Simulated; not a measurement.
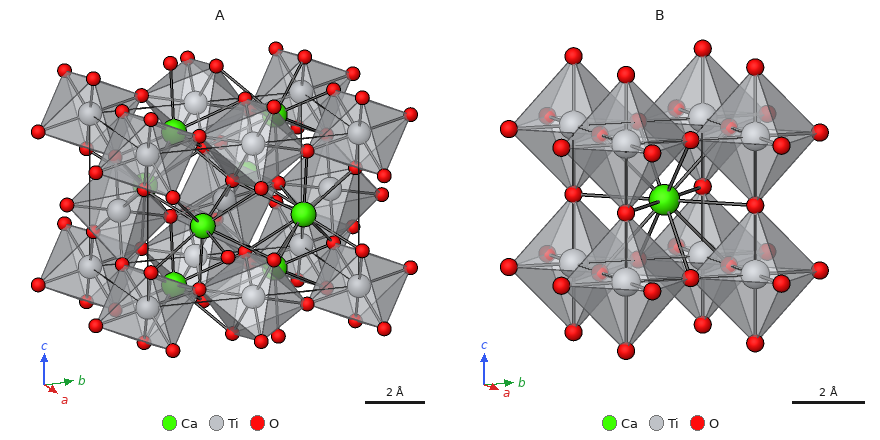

Two structures of CaTiO$_{3}$, each relaxed to rest (conventional cells in solid outline, small ones repeated, not to one scale). Method: DFT PBE, scalar-relativistic, plane waves, PAW, without spin polarisation.

Question: Which structures are these?

Answer: A: 20 atoms a cell on a primitive orthorhombic lattice, Pnma. B: cubic perovskite, Pm-3m.

Question: Compare their energies: which is lower?

Answer: A is lower, by 64 meV/atom at this level of theory (energies at zero smearing). Volumes: A 11.4, B 11.7 Å³/atom.

One or both may be structure types tried for this composition rather than known phases.

Time and hardware: of two timed runs behind this (PBE cell relaxation), the shorter took 8 s of wall time and the longer 12 min, on one thread of Arm Neoverse V1 or Intel Xeon at 2.7 GHz. Shared hosts; development build.
